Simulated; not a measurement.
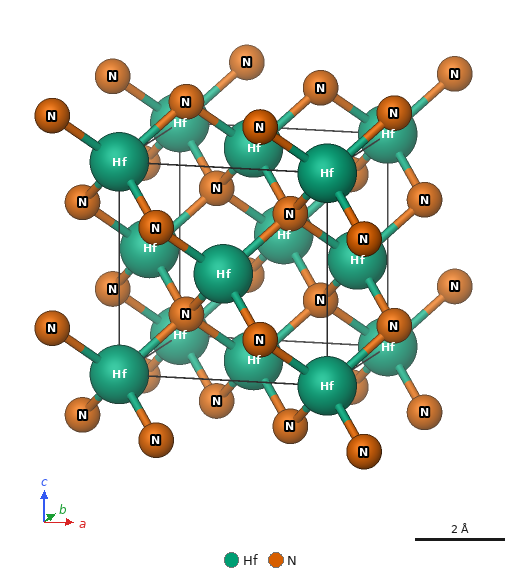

The starting point is a symmetric starting cell of HfN. A ball-and-stick model of the conventional cell (4 times the calculation's cell), seen slightly off an axis. Lengths and directions refer to the drawn axes.

The calculation used DFT PBE, scalar-relativistic, plane waves, PAW. (plane-wave cutoff 420 eV; k-point mesh 14 × 14 × 14; occupations gaussian; smearing width 0.1 eV; no spin polarisation)

Change: All lengths are scaled by +4.8 % (volume +15.2 %), the atoms keeping their fractional coordinates. No relaxation follows. The starting cell wasn't computed here and needn't be at equilibrium, so the pressure needn't be due to the change alone.

The input:
```yaml
crystal:
  lattice:
    - [0.0, 2.5734144508, 2.5734144508]
    - [2.5734144508, 0.0, 2.5734144508]
    - [2.5734144508, 2.5734144508, 0.0]
  atoms:
    - { symbol: Hf, position: [0.0, 0.0, 0.0] }
    - { symbol: "N", position: [0.75, 0.75, 0.75] }
basis:
  ecutwfc: 420
kpoints:
  mp_grid: { grid: [14, 14, 14] }
hamiltonian:
  xc: pbe
scf:
  occupations: { method: gaussian, width: 0.1 }
output:
  forces: true
  stress: true
  eigenvalues: true
```

Command:
```bash
dft run input.yaml --threads 1 --pin off --max-ram 1331MiB --backend cpu --events-out ev --progress --plain --runs-dir out
```

### Predict the response.

The pressure is −19.7 GPa (not all of it need come from the change, since the unchanged cell can be under pressure at this level too). All forces vanish by symmetry. Among the bonded contacts that change: Hf–N 2.126 → 2.229 Å. The space group stays F-43m (No. 216).

The changed structure in the same view:

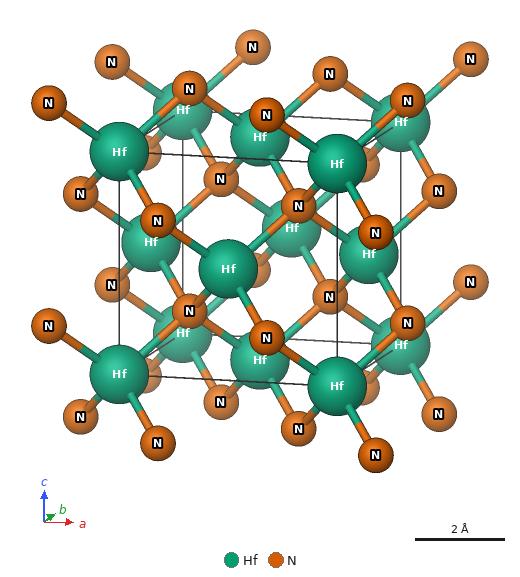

The PBE single point behind this (2 atoms in its input) needed 13 s of wall time on one thread (processor not recorded). The program was a development build.
